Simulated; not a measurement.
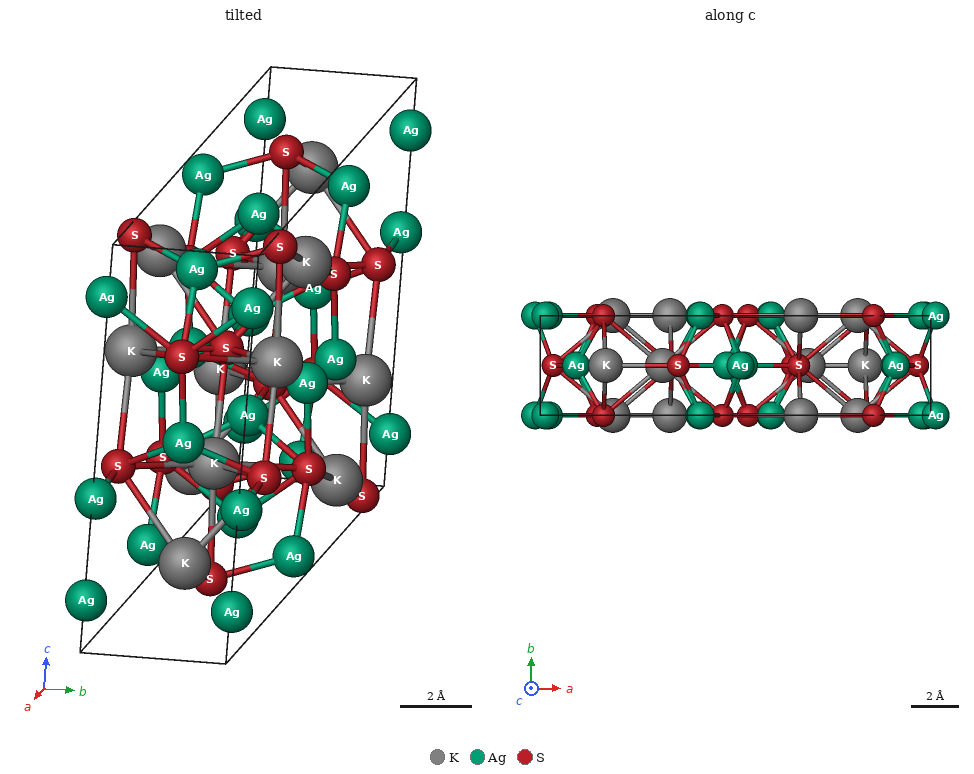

This ball-and-stick model is shown slightly off an axis and along the c axis. The conventional unit cell is outlined; an atom on or near a face, edge or corner is repeated at each equivalent position.

K2Ag4S3, space group C2/m (No. 12), a = 17.569 Å, b = 4.266 Å, c = 11.585 Å, α = 90.00°, β = 108.24°, γ = 90.00°. The initial geometry was a structure listed in the Materials Project. Earlier steps of the study may have refined or changed the cell and positions. A calculation with the program used it as input.

This one geometry was computed with an electronic-structure code (DFT, plane waves, PAW) at four levels of theory: HSE06, PBE with spin-orbit coupling, PBE and r2SCAN. It was relaxed beforehand with r2SCAN.

**How does the band gap change with the level of theory?**

PBE with spin-orbit coupling: a gap of 0.10 eV, direct; PBE: a gap of 0.11 eV, direct; r2SCAN: a gap of 0.38 eV, direct; HSE06: a gap of 0.89 eV, direct.

**Collect the results in a table.**

| level | cutoff (eV) | k-mesh of the run's cell | gap (eV) | pressure (GPa) |
| --- | --- | --- | --- | --- |
| HSE06 | 420 | 4×4×2 | 0.89 | 0.7 |
| PBE with spin-orbit coupling | 420 | 6×6×2 | 0.10 | 1.2 |
| PBE | 420 | 6×6×2 | 0.11 | 1.2 |
| r2SCAN | 500 | 6×6×2 | 0.38 | 0.0 |

Gaps are taken on the k-mesh or band path of each run.

Run times: 4 timed runs behind this (inputs of 18 atoms) needed 17 s to 3.2 min of wall time each, on one NVIDIA H100 GPU, with 5 threads of AMD EPYC 7R13 (Zen 3). Among them: PBE band structure, 28 s; r2SCAN single point, 34 s; HSE06 single point, 3.2 min. Each time covers all that its run computed. The hosts were shared, and the program was a development build.
